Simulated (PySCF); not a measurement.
## Ag: 7 runs along one coordinate

System: Ag (1 atom in the cell).
Method: Kohn-Sham DFT of a periodic cell in Gaussian orbitals, PBEsol, DZVP-MOLOPT-SR/GTH-PBE, no spin polarisation (PySCF 2.14.0).

The 7 runs differ only in the geometry, by an even scaling of the cell at fixed fractional positions. The structure derives from an entry of the Crystallography Open Database.

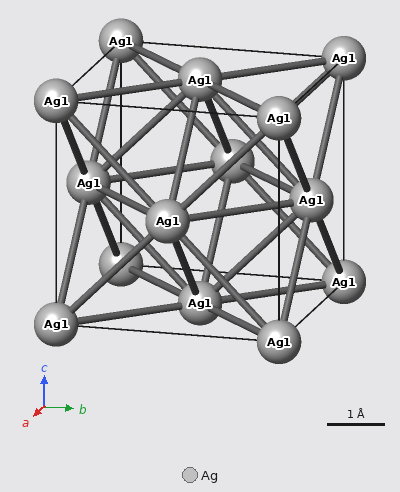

Figure 1. The structure of run 4 (ball-and-stick view of the cell 4 times as large as that of the calculation, set on its symmetry axes, seen slightly off an axis; atoms are numbered from 1 in the order of the input). An atom can appear more than once, as a periodic image.

### Input file of run 4
```python
import json
import numpy as np
from pyscf.pbc import gto, scf, dft, df

cell = gto.Cell()
cell.basis = 'DZVP-MOLOPT-SR-GTH-q11'
cell.pseudo = 'GTH-PBE-q11'
cell.fromfile('Ag.cif')
cell.ke_cutoff = 77  # hartree
cell.exp_to_discard = 0.02
cell.precision = 1e-08
cell.space_group_symmetry = True
cell.symmorphic = False
cell.max_memory = 5880  # MB
cell.verbose = 4
cell.build()

res = {}
kpts = cell.make_kpts([6, 6, 6], space_group_symmetry=True, time_reversal_symmetry=True)
cell.space_group_symmetry = False  # the mesh holds the operations; no search on the supercells of the integral code
mf = dft.KRKS(cell, kpts, xc='pbesol')
mf = mf.multigrid_numint()
mf = mf.smearing(sigma=0.00183747, method='fermi')  # hartree
mf.conv_tol = 1e-07
mf.max_cycle = 60

mf.kernel()
res.update(converged=bool(mf.converged), e_tot=mf.e_tot, nelec=cell.nelectron, nao=cell.nao, mesh=list(map(int, cell.mesh)), a=cell.lattice_vectors().tolist(), coords=cell.atom_coords().tolist(),
           mo_energy=[np.real(x).tolist() for x in mf.mo_energy], mo_occ=[np.real(x).tolist() for x in mf.mo_occ])
res.update(e_free=mf.e_free, e_zero=mf.e_zero)
res.update(kpts=kpts.kpts_scaled_ibz.tolist(), weights=kpts.weights_ibz.tolist())
res['parts'] = {k: float(np.real(v)) for k, v in mf.scf_summary.items() if np.isscalar(v)}
json.dump(res, open('results.json', 'w'))
if not mf.converged:
    raise SystemExit('SCF not converged')

print('levels (eV)')
for i, kp in enumerate(res['kpts'][:40]):
    print('k %7.4f %7.4f %7.4f  ' % tuple(kp), ' '.join('%.3f' % (x * 27.211386) for x in res['mo_energy'][i][:11]))

mf = mf.to_khf()  # unfold to the whole mesh
kpts = mf.kpts
# Mulliken populations
dm, s = np.asarray(mf.make_rdm1()), np.asarray(mf.get_ovlp())
sites = cell.aoslice_by_atom()[:, 2:]
tot = np.einsum('kij,kji->i', dm, s).real / len(kpts)
res['mulliken'] = [cell.atom_charge(i) - tot[a0:a1].sum() for i, (a0, a1) in enumerate(sites)]
print('Mulliken charges', np.round(res['mulliken'], 5))
res['done'] = True
json.dump(res, open('results.json', 'w'))
```

### File Ag.cif of run 4
```
data_Ag
_cell_length_a 2.88888475
_cell_length_b 2.88888475
_cell_length_c 2.88888475
_cell_angle_alpha 60.00000000
_cell_angle_beta 60.00000000
_cell_angle_gamma 60.00000000
_space_group_name_H-M_alt 'P1'
_space_group_name_Hall 'P 1'
_space_group_IT_number 1
loop_
_space_group_symop_operation_xyz
'x,y,z'
loop_
_atom_site_label
_atom_site_type_symbol
_atom_site_symmetry_multiplicity
_atom_site_Wyckoff_symbol
_atom_site_fract_x
_atom_site_fract_y
_atom_site_fract_z
_atom_site_occupancy
Ag1 Ag 1 a 0.0000000000 0.0000000000 0.0000000000 1
```

Command:
```bash
OMP_NUM_THREADS=4 python -u run.py > log
```

Lattice vectors (Å) and fractional positions of run 4:
```
   0.000000    2.042750    2.042750
   2.042750    0.000000    2.042750
   2.042750    2.042750    0.000000
Ag  0.000000  0.000000  0.000000
```

Run 6 has the same physical settings and fractional positions; its lattice vectors (Å) are:
```
   0.000000    2.069631    2.069631
   2.069631    0.000000    2.069631
   2.069631    2.069631    0.000000
```

### Results, with one run withheld

| run | volume per atom (Å³) | free energy per atom, from the lowest run given (meV) |
| --- | --- | --- |
| 1 | 16.025 | 26.78 |
| 2 | 16.366 | 11.64 |
| 3 | 16.707 | 2.98 |
| 4 | 17.048 | 0.00 |
| 5 | 17.389 | 1.98 |
| 6 | 17.730 | ? |
| 7 | 18.071 | 18.27 |

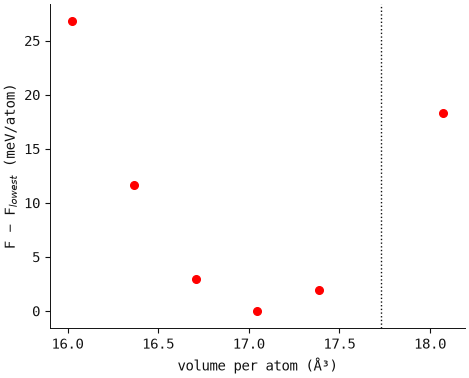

Figure 2. Free energy per atom of the runs given; the dotted line marks run 6.

Fit the runs given and predict run 6.

A cubic polynomial in V^(−2/3) (the Birch–Murnaghan form), fitted to the 6 runs given, misses them by at most 0.01 meV per atom. With x = V^(−2/3) − 0.15177 Å⁻², it reads F = 0.55526 + 1176.7 x + 6.1669e+05 x² + 3.7924e+06 x³ (meV per atom). At run 6 it gives 8.25 meV per atom, and the run itself gives 8.28. The fit has its minimum at 17.075 Å³ per atom, where V d²F/dV² gives 115 GPa: the bulk modulus at this level, since symmetry fixes the shape and the positions.

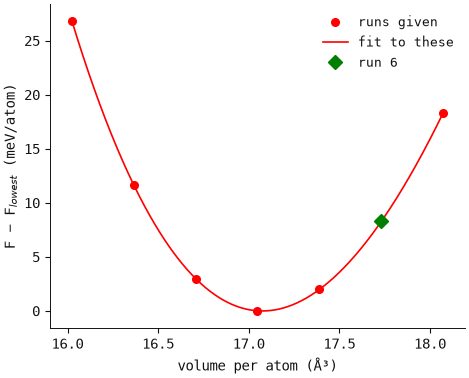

Figure 3. The fit and the withheld run.

### Output, shortened to warnings, some set-up lines, iterations and results (run 6)
```
k-points in IBZ                         weights
[...]
cycle= 1 E= -36.929992570318  delta_E= 0.0306  |g|= 0.843  |ddm|= 9.36
cycle= 2 E= -36.9139588866942  delta_E= 0.016  |g|= 1.09  |ddm|= 21.4
cycle= 3 E= -36.958904932585  delta_E= -0.0449  |g|= 0.00907  |ddm|= 12.7
cycle= 4 E= -36.9589105584526  delta_E= -5.63e-06  |g|= 0.00121  |ddm|= 0.0819
cycle= 5 E= -36.9589104932388  delta_E= 6.52e-08  |g|= 3.79e-06  |ddm|= 0.0138
    sigma = 0.00183747  Optimized mu = 0.447018318384  entropy = 0.154122990252
nelec by numeric integration = 11.000000000000007
    Total E(T) = -36.9589104941147  Free energy = -36.9591936904856  E0 = -36.9590520923002
Extra cycle  E= -36.9589104941147  delta_E= -8.76e-10  |g|= 4.99e-06  |ddm|= 0.000102
converged SCF energy = -36.9589104941147
levels (eV)
k  0.0000  0.0000  0.0000   4.826 7.710 7.710 7.710 8.681 8.681 33.109 34.149 34.149 34.149 40.769
k  0.5000  0.5000  0.0000   6.159 6.297 9.403 9.638 9.638 13.958 18.844 23.101 23.101 29.628 30.727
k  0.5000  0.5000  0.5000   6.191 7.688 7.688 9.438 9.438 12.004 15.799 30.675 30.675 33.337 37.288
k  0.6667  0.6667 -0.0000   6.517 6.621 9.041 9.041 9.215 10.214 24.454 24.977 24.977 29.693 32.007
k  0.6667  0.6667  0.3333   6.802 7.351 7.932 8.644 9.179 15.415 18.051 19.699 26.574 33.020 44.790
k  0.6667  0.6667  0.6667   6.293 7.814 7.814 9.084 9.084 9.115 20.183 31.588 31.588 33.925 38.403
k  0.8333  0.5000  0.3333   6.647 6.817 8.287 8.920 9.639 16.249 19.021 20.243 21.040 34.898 36.168
k  0.8333  0.5000  0.5000   6.461 6.701 8.737 8.958 9.529 13.601 20.069 21.283 24.476 30.763 34.989
k  0.8333  0.6667  0.3333   7.080 7.129 7.747 8.570 9.406 15.948 16.599 22.451 23.068 34.660 42.571
k  0.8333  0.6667  0.5000   7.023 7.092 7.706 8.872 9.029 12.137 21.792 21.821 25.269 35.211 35.551
k  0.8333  0.8333  0.0000   5.835 7.326 8.098 8.098 8.375 8.854 29.608 29.608 30.543 34.453 38.955
k  0.8333  0.8333  0.1667   6.655 7.336 7.888 8.253 9.198 9.597 22.776 27.722 29.080 31.045 36.737
k  0.8333  0.8333  0.3333   6.572 7.468 8.077 8.337 9.464 12.924 16.918 26.036 27.816 30.817 41.669
k  0.8333  0.8333  0.5000   6.717 7.546 8.061 8.287 8.991 11.823 18.742 24.736 30.380 31.838 40.397
k  0.8333  0.8333  0.6667   6.575 7.354 7.943 8.210 8.342 9.482 25.024 25.263 34.938 35.453 36.841
k  0.8333  0.8333  0.8333   5.572 7.614 7.877 7.877 8.658 8.658 26.943 33.205 33.205 35.137 41.838
Mulliken charges [-0.]
```

Time and hardware: 7 timed runs behind this took 41 to 46 s of wall time each (median 43 s), on 4 threads of Arm Neoverse V1. The hosts were shared with other jobs, which can slow a run.
